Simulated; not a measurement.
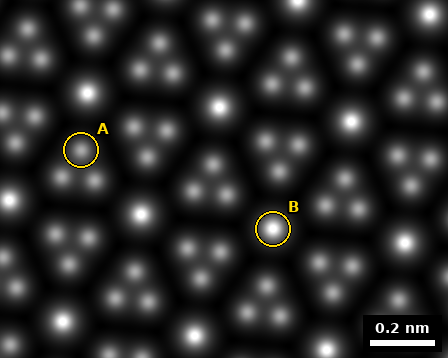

Map of the projected electrostatic potential of W (Pm-3n, No. 223) along [111]. Computed as the sum of neutral-atom potentials (tabulated electron scattering factors, B = 0.5 Å²) projected along the beam and smoothed by 0.25 Å; brighter is more positive. The display is stretched by a gamma of 0.7; percentages refer to the linear signal. Model: the end point of a relaxation with DFT, PBE, plane waves (420 eV) with PAW, scalar-relativistic.

```yaml
crystal:
  lattice:
    - [5.07835, 0.00000, 0.00000]
    - [0.00000, 5.07835, 0.00000]
    - [0.00000, 0.00000, 5.07835]
  atoms:
    - { symbol: W, position: [0.00000, 0.00000, 0.00000] }
    - { symbol: W, position: [0.50000, 0.50000, 0.50000] }
    - { symbol: W, position: [0.00000, 0.50000, 0.25000] }
    - { symbol: W, position: [0.00000, 0.50000, 0.75000] }
    - { symbol: W, position: [0.25000, 0.00000, 0.50000] }
    - { symbol: W, position: [0.75000, 0.00000, 0.50000] }
    - { symbol: W, position: [0.50000, 0.75000, 0.00000] }
    - { symbol: W, position: [0.50000, 0.25000, 0.00000] }
```

Assign the marked columns.

A: W (1 W per 8.80 Å along the beam; about 50 % of the brightest peak). B: W (2 W per 8.80 Å along the beam; the brightest kind). Brightness is counted from the darkest point of the image.

The PBE relaxation behind this (8 atoms in its input) needed 18 s on 2 threads (processor not recorded). The program was a development build.
